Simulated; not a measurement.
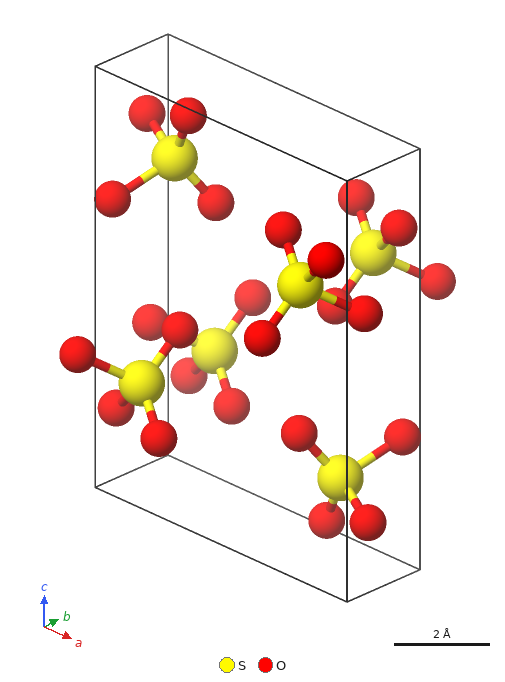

We look at a ball-and-stick model of the crystal slightly off an axis. Thin lines show the conventional unit cell, with boundary atoms drawn in all their periodic places. A few atoms beyond the faces are included.

The composition is SO$_{3}$.

### Which atoms are bonded to S?

Four O in a distorted tetrahedral arrangement at about 1.4 to 1.6 Å.

### What is the topology of the bonding, in broad terms?

The bonds build SO3 chains along [010].

It goes back to a structure listed in the Materials Project. Earlier steps of the study may have refined or changed the cell and positions. It went into a calculation with the program.

At this level of theory the cell isn't at rest (compressed, at 8 GPa and force components up to 1.2 eV/Å), so its distances can differ from those at equilibrium, the more so the softer the solid.

The run behind this (16 atoms in its input) took 27 s (wall time) on one thread of Arm Neoverse V2. The host was shared, and the program was a development build.
